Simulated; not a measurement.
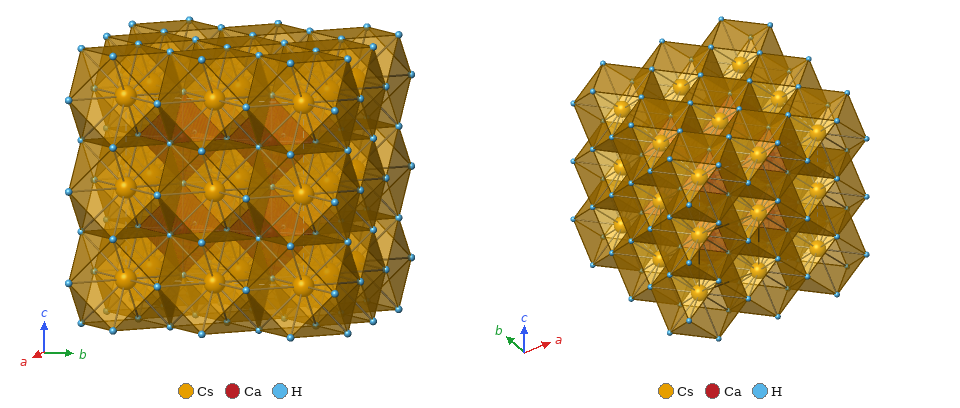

Polyhedra are drawn about Ca and Cs (bonds: Ca–H below 2.6 Å and Cs–H below 3.7 Å); other atoms are plain spheres. Two views of the same piece.

System CsCaH3 (space group Pm-3m, No. 221); source of the atomic positions: the input geometry of an electronic-structure calculation (not necessarily at equilibrium).

**What figure surrounds each Ca or Cs atom, and what does it share with the other drawn polyhedra?**

Ca: CaH6 octahedron, sharing faces with eight neighbours and corners with six neighbours; Cs: CsH12 cuboctahedron, sharing corners with twelve neighbours and faces with 14 neighbours.

**How do these polyhedra hang together as a whole?**

They form a three-dimensional framework of corner- and face-sharing cuboctahedra and octahedra.

**How far apart are the centres of linked polyhedra?**

Centre to centre across a shared corner: 4.62 to 6.54 Å; across a shared face: 4.00 to 4.62 Å.

The LDA single point behind this (5 atoms in its input) took 1.9 s of wall time on one thread (processor not recorded). The program was a development build.
